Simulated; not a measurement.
Input file:

```
crystal:
  lattice:
    - [0.0, 3.5839039742, 3.5839039742]
    - [3.5839039742, 0.0, 3.5839039742]
    - [3.5839039742, 3.5839039742, 0.0]
  atoms:
    - { symbol: Zr, position: [0.5, 0.5, 0.5], spin: -0.8 }
    - { symbol: Zr, position: [0.75, 0.75, 0.75], spin: -0.8 }
    - { symbol: Fe, position: [0.125, 0.125, 0.125], spin: 2.76 }
    - { symbol: Fe, position: [0.625, 0.125, 0.125], spin: 2.76 }
    - { symbol: Fe, position: [0.125, 0.125, 0.625], spin: 2.76 }
    - { symbol: Fe, position: [0.125, 0.625, 0.125], spin: 2.76 }
basis:
  ecutwfc: 500
kpoints:
  mp_grid: { grid: [10, 10, 10] }
hamiltonian:
  xc: r2scan
scf:
  occupations: { method: gaussian, width: 0.1 }
output:
  forces: true
  stress: true
  eigenvalues: true
  populations: true
  write_density: true
  write_potential: true
  elf: true
  volumetric_format: npy
magnetization:
  spin_polarized: true
```

Run with:

```sh
dft run input.yaml --threads 1 --pin off --max-ram 2560MiB --backend cpu --events-out ev --progress --plain --runs-dir out
```

Below, planes, directions and counts refer to the conventional cell (a = 7.17 Å, b = 7.17 Å, c = 7.17 Å, α = 90.00°, β = 90.00°, γ = 90.00°).

Space group Fd-3m; changed on purpose from its base cell (volume × 1.03); computed pressure about −4 GPa in this cell; spin-polarised.

All numbers below come from DFT r2SCAN, scalar-relativistic, plane waves, PAW.

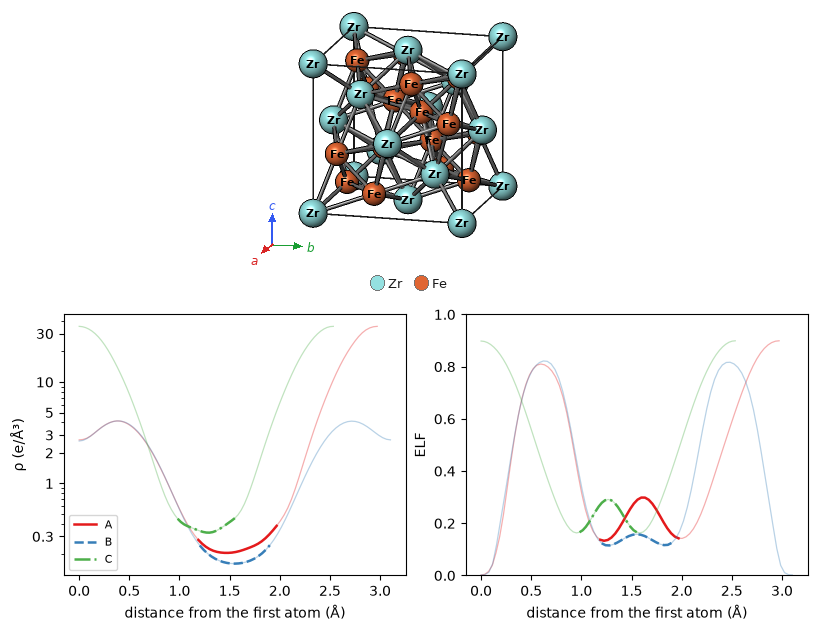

ZrFe2. Valence charge density (pseudo) and ELF along straight lines between neighbouring atoms. Thin, pale parts lie inside the atomic spheres. The structure is drawn too.

In a PAW calculation such maps are meaningful between the atoms, not at the nuclei.

> Which curve belongs to which contact (Fe–Fe, Zr–Fe and Zr–Zr)? The first atom named is at distance zero.

Curve A: Zr–Fe (2.97 Å): ρ at the midpoint is about 0.21 e/Å³; the ELF is about 0.25 at the midpoint (no localised pair shows between them). Curve B: Zr–Zr (3.10 Å): ρ at the midpoint is about 0.16 e/Å³; the ELF is about 0.15 at the midpoint; no localised pair shows between them. Curve C: Fe–Fe (2.53 Å): ρ is about 0.33 e/Å³ halfway; the ELF is about 0.30 at the midpoint: no shared electron pair shows on this line.

Timing: a run of the r2SCAN single point behind this (6 atoms in its input) needed 4.5 min of wall time on one thread of Intel Xeon at 2.5 GHz (Skylake/Cascade Lake), with a peak memory of 1 GiB. The host was shared with other jobs. The program was a development build.
